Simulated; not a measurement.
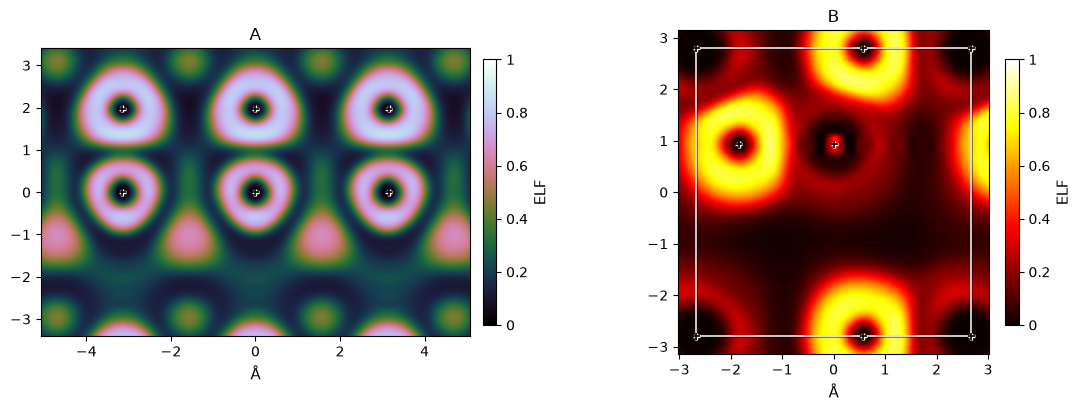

The electron localisation function of 2 systems, each on a plane through atoms (crosses mark nuclei in the plane).

Theory: DFT LDA, scalar-relativistic, plane waves, PAW.

System 1: TaN, the (100) plane of the conventional cell. Space group P6₃mc; computed pressure about −12 GPa in this cell.

```
CELL_PARAMETERS angstrom
3.15189 0.00000 0.00000
-1.57595 2.72962 0.00000
0.00000 0.00000 6.10500
ATOMIC_POSITIONS crystal
Ta 0.33333 0.66667 0.03055
Ta 0.66667 0.33333 0.53055
N 0.33333 0.66667 0.35445
N 0.66667 0.33333 0.85445
```

System 2: InGaN2, the (110) plane of the conventional cell. Space group P3m1; a cell that goes back to a database of computed crystals (as listed there, or changed since), not necessarily the ambient phase; computed pressure about 15 GPa in this cell.

```cif
data_structure
_symmetry_space_group_name_H-M 'P 1'
_symmetry_Int_Tables_number 1
_cell_length_a 3.2283
_cell_length_b 3.2283
_cell_length_c 5.3434
_cell_angle_alpha 90.000
_cell_angle_beta 90.000
_cell_angle_gamma 120.000
_cell_volume 48.23
loop_
_atom_site_label
_atom_site_type_symbol
_atom_site_fract_x
_atom_site_fract_y
_atom_site_fract_z
_atom_site_occupancy
In1 In 0.00000 0.00000 0.99375 1
Ga1 Ga 0.66667 0.33333 0.49702 1
N1 N 0.66667 0.33333 0.14872 1
N2 N 0.00000 0.00000 0.60212 1
```

Which map belongs to which system?

Answer. Panel A is system 1, TaN: the plane holds Ta and N. Ta–N (1.98 Å): the ELF peaks at about 0.85 in the valence shell of N, 0.6 Å from its nucleus, and drops to about 0.30 between the two atoms. Panel B is system 2, InGaN2: the plane holds In, Ga and N. Ga–N (1.86 Å): the ELF peaks at about 0.85 in the valence shell of N, 0.6 Å from its nucleus, and is about 0.50 at the midpoint.

Wall-clock times with 4 atoms in the input: LDA cell relaxation, 37 s; LDA single point, 57 s. They ran on one thread of AMD EPYC 9R45 (Zen 5). Launch command of the longer: `dft run input.yaml --threads 1 --pin off --max-ram 2560MiB --backend cpu --events-out ev --progress --plain --runs-dir out`. Each time covers all that its run computed. The hosts were shared with other jobs. The program was a development build.
